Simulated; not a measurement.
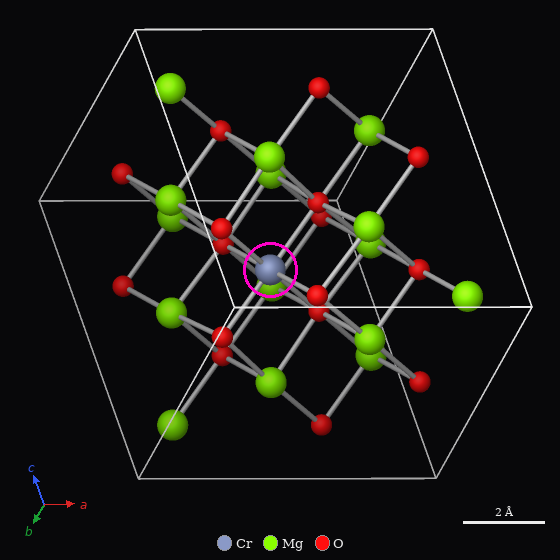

View from a general direction, drawn as a ball-and-stick model. The lines enclose the supercell; boundary atoms appear with their images. The host is MgO, in a cell of 32 sites, and the cell carries a charge of +1. A ring marks the defect's site.

Describe the defect.

Chromium on a magnesium site (a substitutional impurity). It is bonded to six O in an octahedral arrangement at about 2.1 Å.

Run with an electronic-structure code, DFT PBE, scalar-relativistic, plane waves, PAW and these settings: a plane-wave cutoff of 420 eV, 2×2×2 k-mesh, Gaussian smearing of 0.01 eV, collinear spins.

Does the defect carry a magnetic moment?

Yes, a net moment of 3.0 μB per cell in this solution.

The atoms were relaxed in the host's cell with DFT PBE, scalar-relativistic, plane waves, PAW.

Cost: the PBE relaxation behind this (32 atoms in its input) took 2.1 min (wall time) on 4 threads of Arm Neoverse V1, with a peak memory of 1.3 GiB. The machine was shared with other jobs. The program was a development build.
